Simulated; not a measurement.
## Single-point calculation, with input and output: WS2 (part 1 of 2)

System: WS2 (slab, 6 atoms in the cell).
Method: DFT PBE+D3(BJ), spin-orbit coupling, plane waves, PAW.

The structure derives from an entry of the Crystallography Open Database. Figures and captions count atoms from 1; the log counts them from 0 in places.

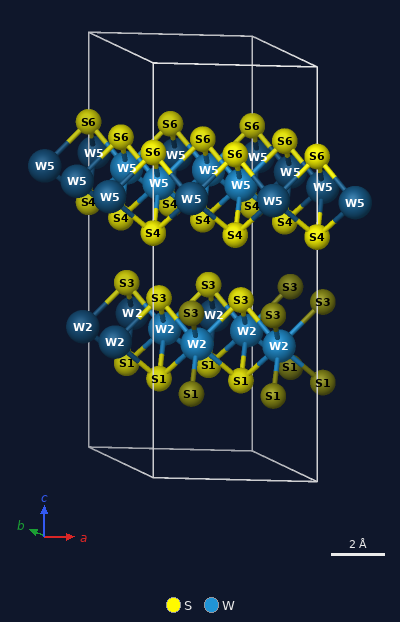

Fig. 1: The structure as given in the input (ball-and-stick view of the 2 × 2 repeat of the cell, with the vacuum cut short, seen slightly off an axis; neighbours outside the cell are drawn fainter; atoms are numbered from 1 in the order of the input). Near neighbours in the crystal (not all of them lie inside the picture): S has 3 W at 2.41 Å; W has 6 S at 2.41 Å.

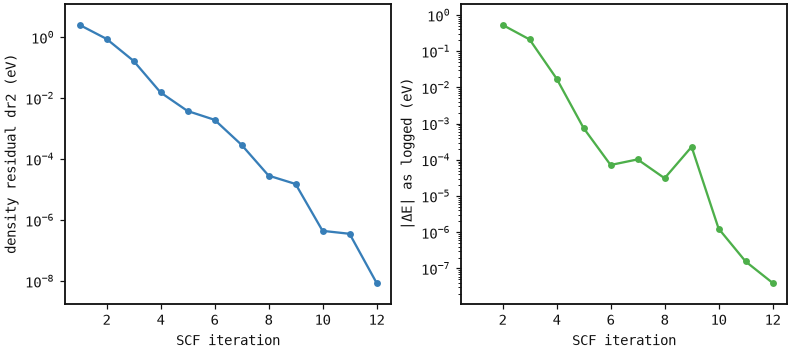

Fig. 2: Convergence of the self-consistent field: density residual dr2 and size of the energy change against the SCF iteration. The residual falls at every step.

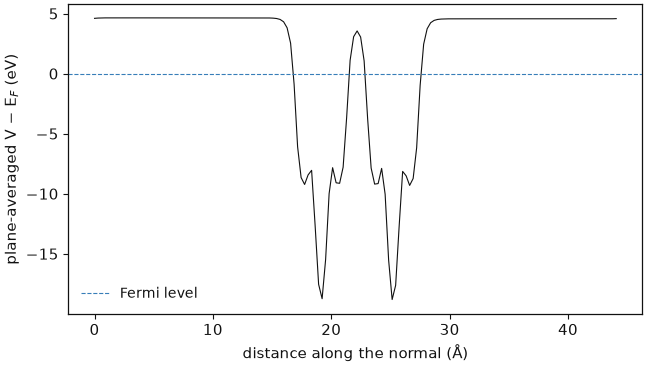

Fig. 3: Plane average of the electrostatic potential energy of an electron across the cell, from the Fermi level. The vacuum level lies 4.56 eV above the Fermi level on the upper side and 4.64 eV on the lower.

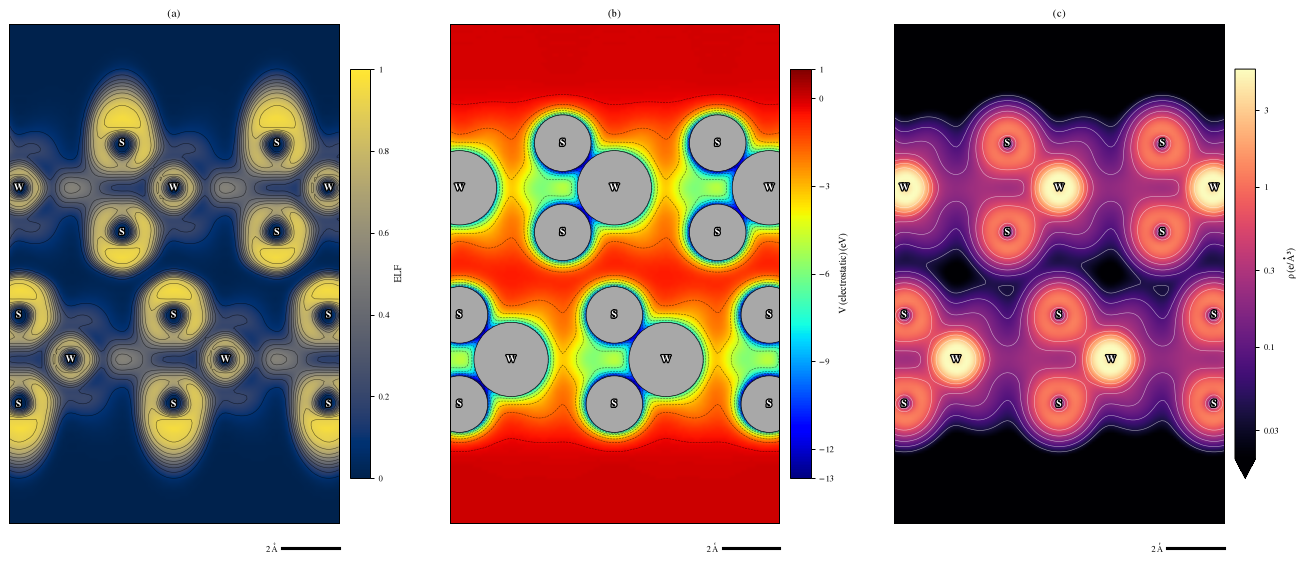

Fig. 4: (a) ELF; (b) electrostatic potential (local pseudopotential plus Hartree) felt by an electron; (c) valence charge density (pseudo) on the (110) plane of the calculation cell, a cut from vacuum to vacuum. Grey discs, where drawn, cover atomic cores. The section cuts through S and W sites. W–S (2.41 Å): the density is about 0.63 e/Å³ at the midpoint; the ELF is about 0.50 at the midpoint. The density dies away to nearly zero in the vacuum. The strong features right at W lie inside the PAW spheres (semicore, d or f shells) and say nothing about bonding. The fields are those of the smooth PAW valence density.

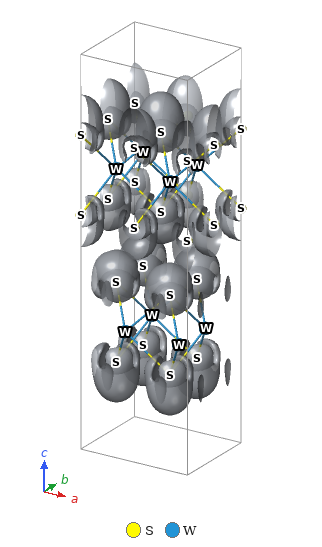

Fig. 5: Isosurface of the ELF at 0.8 (grey), seen slightly off an axis. Core shells and regions of very low density are left out. Sticks mark near contacts. Counts are for one cell; the picture repeats the cell along the surface. Along the contacts the grid gives the following. W–S (2.41 Å): the ELF is about 0.50 at the midpoint.

The input and output of the run follow.

**Input file**
```yaml
crystal:
  lattice:
    - [3.1582749028, 0.0, 0.0]
    - [-1.5791374514, 2.735146298, 0.0]
    - [0.0, 0.0, 44.3688380887]
  atoms:
    - { symbol: S, position: [0.3333333333, 0.6666666667, 0.3961848947] }
    - { symbol: W, position: [0.6666666667, 0.3333333333, 0.4317161011] }
    - { symbol: S, position: [0.3333333333, 0.6666666667, 0.4671582963] }
    - { symbol: S, position: [0.0, 0.0, 0.5328385783] }
    - { symbol: W, position: [0.3333333333, 0.6666666667, 0.5683047971] }
    - { symbol: S, position: [0.0, 0.0, 0.6038240623] }
  periodic: [true, true, false]
basis:
  ecutwfc: 420
kpoints:
  mp_grid: { grid: [12, 12, 1] }
  band_path:
    path:
      - [0.0, 0.0, 0.0]
      - [0.05, 0.0, 0.0]
      - [0.1, 0.0, 0.0]
      - [0.15, 0.0, 0.0]
      - [0.2, 0.0, 0.0]
      - [0.25, 0.0, 0.0]
      - [0.3, 0.0, 0.0]
      - [0.35, 0.0, 0.0]
      - [0.4, 0.0, 0.0]
      - [0.45, 0.0, 0.0]
      - [0.5, 0.0, 0.0]
      - [0.4833333333, 0.0333333333, 0.0]
      - [0.4666666667, 0.0666666667, 0.0]
      - [0.45, 0.1, 0.0]
      - [0.4333333333, 0.1333333333, 0.0]
      - [0.4166666667, 0.1666666667, 0.0]
      - [0.4, 0.2, 0.0]
      - [0.3833333333, 0.2333333333, 0.0]
      - [0.3666666667, 0.2666666667, 0.0]
      - [0.35, 0.3, 0.0]
      - [0.3333333333, 0.3333333333, 0.0]
      - [0.3, 0.3, 0.0]
      - [0.2666666667, 0.2666666667, 0.0]
      - [0.2333333333, 0.2333333333, 0.0]
      - [0.2, 0.2, 0.0]
      - [0.1666666667, 0.1666666667, 0.0]
      - [0.1333333333, 0.1333333333, 0.0]
      - [0.1, 0.1, 0.0]
      - [0.0666666667, 0.0666666667, 0.0]
      - [0.0333333333, 0.0333333333, 0.0]
      - [0.171875, 0.174479, 0.0]
    npoints: 1
hamiltonian:
  xc: pbe
  dispersion: d3bj
scf:
  occupations: { method: gaussian, width: 0.02 }
  n_extra_bands: 12
output:
  eigenvalues: true
  write_density: true
  write_potential: true
  elf: true
  volumetric_format: npy
magnetization:
  noncollinear: true
  spin_orbit: true
```

Run as:
```bash
dft run input.yaml --threads 2 --pin off --max-ram 5120MiB --backend cpu --events-out ev --progress --plain --runs-dir out
```

**The program's output**
```
scf.n_extra_bands = 12 over 52 filled bands (N_el = 52.0): the run solves 64 bands
Engine: dft, x86_64-unknown-linux-gnu
Pseudopotentials: kind: paw_fr
Pseudopotential: S, paw_fr, valence charge 6, recommended cutoff 420 eV (normal), S.paw#standard-fr
Pseudopotential: W, paw_fr, valence charge 14, recommended cutoff 420 eV (normal), W.paw#standard-fr
Functional definition: PBE
  parameter kappa = 0.804
  parameter beta = 0.06672455060314922
  exchange = pbe_x(kappa = kappa, mu = beta*pi^2/3)
  correlation = pbe_c(beta = beta)
non-collinear run that drives no moment, with spin-orbit: no starting moment large enough to seed its density (crystal.atoms[].spin), no starting occupations that ask for one, no magnetisation constraint and no magnetic field, so the semilocal B_xc is pinned to zero
Crystal: 6 atoms, lattice volume = 383.273 Å³
Basis set: ecut = 420 eV, 7397 PW (Γ)
Bands: 64, of which v1, the nominal top of the filled ones, is band 52 counted from 1 (51 counted from 0)
Symmetry: 6 space group operations + 6 with time reversal
Magnetic group: BNS 156.50 (UNI 1280), of the structure as read, at distance tolerance 7.3e-5 Å
k-points: 19 of 144 (time reversal used)
Projection manifold: j_resolved (fully-relativistic pseudo-atomic orbitals)
Non-local potential: S, projectors of the file, l = 0: 2, l = 1: 4, l = 2: 4
Non-local potential: W, projectors of the file, l = 0: 3, l = 1: 4, l = 2: 4, l = 3: 2
PAW form: soft (Blöchl's): semilocal exchange-correlation on the pseudo side does not see the compensation charge
PAW one-centre angular grid: S, 110 points (default); XC on 64 Gauss nodes
PAW one-centre angular grid: W, 590 points (default); XC on 64 Gauss nodes
Initial density: superposition of atomic densities (neutral atoms: chi_scale 0, normalization atom)
Initial wavefunctions: pseudopotential atomic-orbital guess
Functional: x = pbe(κ = 0.804, μ = 0.2195149727645171), c = pbe(β = 0.06672455060314922)
```

Timing: the run behind this (6 atoms in its input) took 2.8 min of wall time on 2 threads of Intel Xeon Platinum 8259CL (Skylake/Cascade Lake), with a peak memory of 1.9 GiB. The host was shared, and the program was a development build.
